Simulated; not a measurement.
# Band-structure calculation of TiSi₂

- system: TiSi₂ (Cmcm, 6 atoms in the cell)
- method: DFT PBE, scalar-relativistic, plane waves, PAW, no spin polarisation

The structure comes from a database or a generator, so it may or may not be a known phase. Figures and captions count atoms from 1; the log counts them from 0 in places.

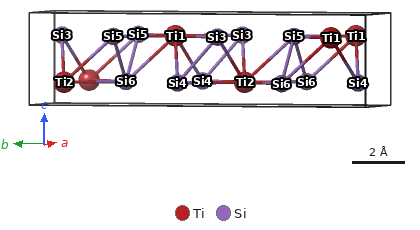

Figure 1. The input geometry (ball-and-stick view of the cell 2 times as large as that of the calculation, set on its symmetry axes, seen at an oblique angle; atoms are numbered from 1 in the order of the input). An atom can appear more than once, as a periodic image. Near neighbours in the periodic cell (some may lie outside the picture): Ti has 10 Si at 2.59 to 2.83 Å; Si has 2 Si at 2.40 Å and 6 Ti at 2.59 to 2.83 Å; Si has 4 Si at 2.52 Å and 4 Ti at 2.67 Å.

**Input**
```yaml
crystal:
  lattice:
    - [1.7742224736, -6.7790018165, 0.0]
    - [1.7742224736, 6.7790018165, 0.0]
    - [0.0, 0.0, 3.5785891357]
  atoms:
    - { symbol: Ti, position: [0.8968761, 0.1031239, 0.75] }
    - { symbol: Ti, position: [0.1031239, 0.8968761, 0.25] }
    - { symbol: Si, position: [0.5592313084, 0.4407686916, 0.75] }
    - { symbol: Si, position: [0.4407686916, 0.5592313084, 0.25] }
    - { symbol: Si, position: [0.2497728348, 0.7502271652, 0.75] }
    - { symbol: Si, position: [0.7502271652, 0.2497728348, 0.25] }
basis:
  ecutwfc: 420
kpoints:
  mp_grid: { grid: [12, 12, 10] }
  band_path:
    path:
      - [[0.0, 0.0, 0.0], [-0.5, 0.5, 0.0], [-0.26712477, 0.73287523, 0.0]]
      - [[0.26712477, 0.26712477, 0.0], [0.0, 0.0, 0.0], [0.0, 0.0, 0.5], [0.26712477, 0.26712477, 0.5]]
      - [[-0.26712477, 0.73287523, 0.5], [-0.5, 0.5, 0.5], [-0.5, 0.5, 0.0]]
      - [[0.0, 0.0, 0.0], [0.0, 0.5, 0.0], [0.0, 0.5, 0.5], [0.0, 0.0, 0.5], [-0.5, 0.5, 0.5]]
    npoints: 14
hamiltonian:
  xc: pbe
scf:
  occupations: { method: gaussian, width: 0.1 }
  n_extra_bands: 15
output:
  forces: true
  stress: true
  eigenvalues: true
  populations: true
  dos: { projected: true, de: 0.02, nscf_kmesh: { grid: [15, 15, 12] } }
  bader: true
  write_density: true
  write_potential: true
  elf: true
  volumetric_format: npy
```

Launch command:
```bash
dft run input.yaml --threads 1 --pin off --max-ram 2560MiB --backend cpu --events-out ev --progress --plain --runs-dir out
```

**What the program printed**
```
scf.n_extra_bands = 15 over 20 filled bands (N_el = 40.0): the run solves 35 bands
Engine: dft, aarch64-unknown-linux-gnu
Pseudopotentials: kind: paw
Pseudopotential: Ti, paw, valence charge 12, recommended cutoff 420 eV (normal), Ti.paw
Pseudopotential: Si, paw, valence charge 4, recommended cutoff 420 eV (normal), Si.paw
Functional definition: PBE
  parameter kappa = 0.804
  parameter beta = 0.06672455060314922
  exchange = pbe_x(kappa = kappa, mu = beta*pi^2/3)
  correlation = pbe_c(beta = beta)
Crystal: 6 atoms, lattice volume = 86.083 Å³
Basis set: ecut = 420 eV, 1685 PW (Γ), exchange–correlation on 96×96×48 points (8 copies of the dense FFT grid, shifted against one another)
Bands: 35, of which v1, the nominal top of the filled ones, is band 20 counted from 1 (19 counted from 0)
Symmetry: 8 space group operations
Space group: Cmcm (ITA 63), of the structure as read, at distance tolerance 4.4e-5 Å
k-points: 258 of 1440
Non-local potential: Ti, projectors of the file, l = 0: 3, l = 1: 2, l = 2: 3, l = 3: 1
Non-local potential: Si, projectors of the file, l = 0: 2, l = 1: 2, l = 2: 2
PAW form: soft (Blöchl's): semilocal exchange-correlation on the pseudo side does not see the compensation charge
PAW one-centre angular grid: Ti, 590 points (default); XC on 64 Gauss nodes
PAW one-centre angular grid: Si, 110 points (default); XC on 64 Gauss nodes
Initial density: superposition of atomic densities (neutral atoms: chi_scale 0, normalization atom), corrected by the library's trained network
Initial wavefunctions: pseudopotential atomic-orbital guess
Functional: x = pbe(κ = 0.804, μ = 0.2195149727645171), c = pbe(β = 0.06672455060314922)
SCF iter   1: F=—  HF=-7545.975614 eV  |F-HF|=—  |Δ(HF+E_count)|=         —  Δρ=5.91e-3  dr2=4.76e-2  ethr=1.77e-3  ⟨swp⟩=5.8  Hψ=42152  notcnv=0  defer=191
preconditioner: auto → Kerker (q_TF=auto, 2.401 Å⁻¹)  [metal: Δε(μ)=0.007 eV  Ē_g=8.315 eV  σ=0.100 eV  W_gap=0.04  n_scr=18 (ndim 8)  ℏωp=19.6 eV  f_vac=0.000  D(μ)=1.67/eV (n_scr^D=10)]
SCF iter   2: F=—  HF=-7545.971796 eV  |F-HF|=—  |Δ(HF+E_count)|=   3.82e-3  Δρ=3.13e-3  dr2=1.59e-2  ethr=1.19e-4  ⟨swp⟩=1.0  Hψ=11094  notcnv=0  defer=307
SCF iter   3: F=—  HF=-7545.970028 eV  |F-HF|=—  |Δ(HF+E_count)|=   1.77e-3  Δρ=3.21e-4  dr2=3.30e-4  ethr=3.97e-5  ⟨swp⟩=2.0  Hψ=8094  notcnv=0  defer=307
SCF iter   4: F=—  HF=-7545.969986 eV  |F-HF|=—  |Δ(HF+E_count)|=   4.23e-5  Δρ=9.61e-5  dr2=1.55e-5  ethr=8.26e-7  ⟨swp⟩=2.0  Hψ=8474  notcnv=0  defer=307
SCF iter   5: F=—  HF=-7545.970092 eV  |F-HF|=—  |Δ(HF+E_count)|=   1.06e-4  Δρ=1.86e-5  dr2=8.05e-7  ethr=3.87e-8  ⟨swp⟩=2.1  Hψ=9243  notcnv=0  defer=307
SCF iter   6: F=-7545.970092 eV  HF=-7545.970092 eV  |F-HF|=1.75e-8  |Δ(HF+E_count)|=   1.05e-7  Δρ=4.75e-6  dr2=3.00e-8  ethr=2.50e-10  ⟨swp⟩=11.8  Hψ=57525  notcnv=0
SCF 1 converged in 6 iterations: F = -7545.970092 eV  dr2 = 3.00e-8
  greatest PAW one-centre occupation: 0.999 electrons in one spin orbital (limit 2), on the Ti atom at site 1 (counted from 0), in its partial waves of l = 0
NSCF: frozen V_eff on 158 k-points
NSCF: frozen V_eff on 448 k-points
SCF converged after 6 iterations
Free energy (F): -7545.970092 eV
Harris-Foulkes:  -7545.970092 eV  (|F-HF|=1.75e-8)
Internal energy: -7545.961843 eV  (E = F + TS)
E sigma→0 (E₀):  -7545.965967 eV
Entropy (-TS):   -0.008249 eV (-1.375 meV/atom)
Fermi energy:    12.789382 eV
--- Per-component energies (eV) ---
  E_band       = -230.128958
  E_kinetic    = 718.903678
  E_local      = -2080.479528  (includes V_loc(G=0)·N_el)
  E_nonlocal   = 118.417964
  E_hartree    = 903.238425
  E_xc         = -422.751769
  E_vxc        = -440.552810  (∫ρ·V_xc dr)
  E_paw        = -4146.862611  (= ΣΔE_a)
  E_vpaw       = -352.894975  (= ΣTr[D̂ρ^β])
  E_aug_tail   = 0.000285  (compensation charges beyond the density's cutoff)
  E_ewald      = -2636.428286
  E_smearing   = -0.008249  (= −TS)
  E_closure    = -0.000000  (closes the sum)
  Σ components = -7545.970092   (vs F -7545.970092, Δ=0.00e0)
--- Forces (eV/Å), atoms counted from 1 ---
  atom   1  Ti     0.00000000    -0.00024631     0.00000000
  atom   2  Ti     0.00000000     0.00024631     0.00000000
  atom   3  Si     0.00000000     0.00061538     0.00000000
  atom   4  Si     0.00000000    -0.00061538     0.00000000
  atom   5  Si     0.00000000    -0.00021166     0.00000000
  atom   6  Si     0.00000000     0.00021166     0.00000000
  max |Σ_I F_I| component: 0.00e0 eV/Å
--- Stress (GPa, compression-positive) ---
        0.007547       0.000000       0.000000
        0.000000      -0.004913       0.000000
        0.000000       0.000000      -0.000653
  P = ⅓ Tr σ = 0.0007 GPa (0.007 kbar)
--- Band table (eV; the first three rows and the last of 258) ---
  k-point 0: bands = ["-44.0345", "-44.0256", "-20.3858", "-20.3497", "-20.3423", "-20.3373", "-20.3170", "-20.3017", "-0.2192", "2.0088", "4.2670", "9.4045", "9.7215", "9.8702", "10.2799", "10.2852", "10.6639", "10.7268", "10.7489", "13.2472", "13.4850", "13.5884", "13.6712", "14.1018", "14.1831", "14.8552", "15.3376", "15.6969", "15.8863", "16.6645", "16.6744", "17.3380", "17.9866", "19.1276", "20.4784"]
  k-point 1: bands = ["-44.0340", "-44.0255", "-20.3844", "-20.3491", "-20.3489", "-20.3371", "-20.3222", "-20.3015", "-0.1015", "2.1085", "4.3729", "8.2542", "9.2657", "9.9363", "10.2557", "10.6834", "10.6949", "10.7357", "11.1258", "13.0012", "13.3073", "13.5028", "13.8524", "14.5030", "14.5032", "14.8797", "14.9163", "15.8404", "16.0548", "16.6603", "16.9751", "17.6816", "18.4328", "18.9642", "19.1128"]
  k-point 2: bands = ["-44.0325", "-44.0253", "-20.3821", "-20.3655", "-20.3466", "-20.3366", "-20.3339", "-20.3027", "0.2486", "2.4066", "4.6500", "6.8352", "8.0296", "9.9841", "10.1150", "10.6884", "10.8223", "10.9121", "11.9035", "12.5665", "13.0605", "13.2274", "14.2752", "14.3516", "14.9011", "15.0067", "15.0088", "16.0639", "16.1331", "17.2417", "17.7576", "17.8349", "18.4073", "18.7796", "19.0252"]
  k-point 257: bands = ["-44.0266", "-44.0266", "-20.4043", "-20.4043", "-20.3380", "-20.3380", "-20.3228", "-20.3228", "2.9691", "2.9691", "3.6066", "3.6066", "9.2282", "9.2282", "9.4634", "9.4634", "10.7519", "10.7519", "11.9217", "11.9217", "13.2465", "13.2465", "14.4378", "14.4378", "15.1843", "15.1843", "15.3659", "15.3659", "16.7566", "16.7566", "18.0454", "18.0454", "19.1953", "19.1953", "20.6833"]
--- Löwdin populations: 6 sites ---
  site symbol       q [e]
     0     Ti     11.6086
     1     Ti     11.6086
     2     Si      4.1414
     3     Si      4.1414
     4     Si      4.0466
     5     Si      4.0466
  spilling = 0.010171 (of n_electrons = 40.000000)
--- Bader charges: 6 sites ---
  site symbol  charge [e]  shift [e]
     0     Ti      1.1585     0.0058
     1     Ti      1.1585     0.0058
     2     Si     -0.7208     0.0028
     3     Si     -0.7208     0.0028
     4     Si     -0.4378     0.0029
     5     Si     -0.4377     0.0029
  estimated error of the sums over rays = 7.4e-4 e
```

**File bader_charges.tsv**
```
# site	symbol	x_ang	y_ang	z_ang	partial_charge_e	electrons	volume_ang3	relative_density_drop	shared_charge_e	partial_wave_shift_e
# quadrature_error_electrons = 7.4e-4
0	Ti	1.7742	-5.3808	2.6839	1.15851	20.84149	10.19	-	1.15851	0.00576
1	Ti	1.7742	5.3808	0.8946	1.15850	20.84150	10.19	-	1.15850	0.00576
2	Si	1.7742	-0.8031	2.6839	-0.72076	14.72076	17.01	-	-0.72076	0.00284
3	Si	1.7742	0.8031	0.8946	-0.72076	14.72076	17.01	-	-0.72076	0.00284
4	Si	1.7742	3.3926	2.6839	-0.43776	14.43776	15.84	-	-0.43776	0.00293
5	Si	1.7742	-3.3926	0.8946	-0.43774	14.43774	15.84	-	-0.43774	0.00293
```

**File populations.tsv**
```
# site	symbol	l	j	q
# orbitals = lowdin
# n_electrons = 40.000000
# spilling = 0.010171
0	Ti	0_3S	-	1.889533
0	Ti	0_4S	-	0.473497
0	Ti	1_3P	-	5.985943
0	Ti	2_3D	-	3.259578
1	Ti	0_3S	-	1.889533
1	Ti	0_4S	-	0.473497
1	Ti	1_3P	-	5.985943
1	Ti	2_3D	-	3.259578
2	Si	0_3S	-	1.266374
2	Si	1_3P	-	2.875049
3	Si	0_3S	-	1.266374
3	Si	1_3P	-	2.875049
4	Si	0_3S	-	1.237035
4	Si	1_3P	-	2.809573
5	Si	0_3S	-	1.237035
5	Si	1_3P	-	2.809573
```

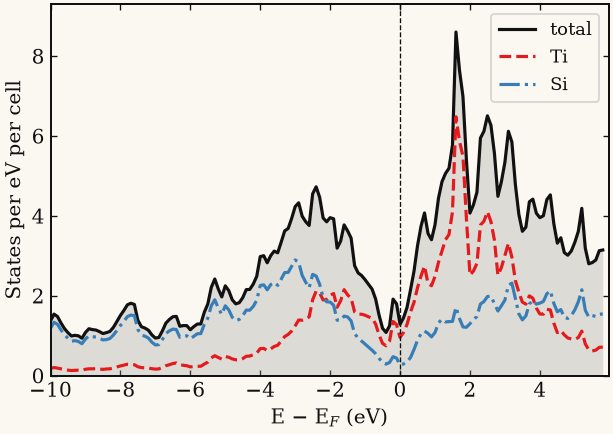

Figure 2. Density of states (projected on Löwdin-orthogonalised atomic shells), with energies from the Fermi level. There are states at the Fermi level: a metal at this level of theory.

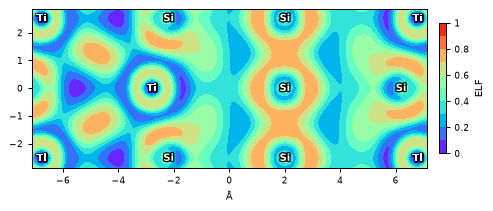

Figure 3. Electron localisation function on the (101) plane of the conventional cell. Atoms in the plane: Ti and Si. Ti–Si (2.59 Å): the ELF is about 0.40 at the midpoint. Si–Si (2.52 Å): the ELF peaks at about 0.75 between the atoms, as expected for localised, shared-pair bonding. The strong features right at Ti lie inside the PAW spheres (semicore, d or f shells) and say nothing about bonding. The plotted fields are those of the smooth pseudo-waves, so they aren't physical inside the PAW spheres.

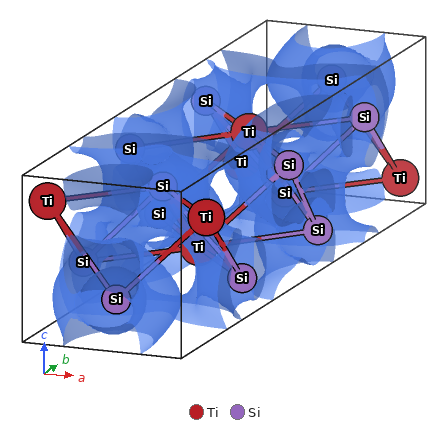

Figure 4. Isosurface of the ELF at 0.6 (blue), seen slightly off an axis. Core shells and regions of very low density are left out. Sticks mark near contacts. The outline is the cell set on symmetry axes. The ELF exceeds this value in channels that run through the cell in one direction and sheets that run through the cell in two directions, counted in one cell of 12 atoms. Profiles from the grid: Si–Si (2.40 Å): the ELF peaks at about 0.70 between the atoms (a shared electron pair). Ti–Si (2.59 Å): the ELF is about 0.40 at the midpoint.

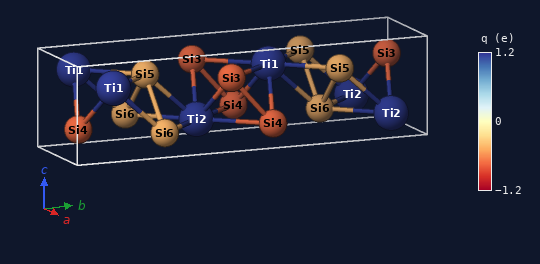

Figure 5. Bader charges, as the colour of each atom (ball-and-stick view of the cell 2 times as large as that of the calculation, set on its symmetry axes, seen slightly off an axis; atoms are numbered from 1 in the order of the input). By element: Ti +1.16 and Si −0.72 to −0.44 e.

**Results in brief**

- outcome: converged
- space group (tolerance 0.01 Å): Cmcm (63)
- electrons treated: 40
- free energy: −7545.9701 eV
- Fermi energy: 12.789 eV
- gap on the k-point mesh: none (metallic)
- pressure: 0.00 GPa
- largest force (length of the vector): 0.001 eV/Å
- hardware: 1 thread of Arm Neoverse V1, 24 GiB of memory available, shared host
- wall time: 2.8 min
- peak memory: 1.1 GiB
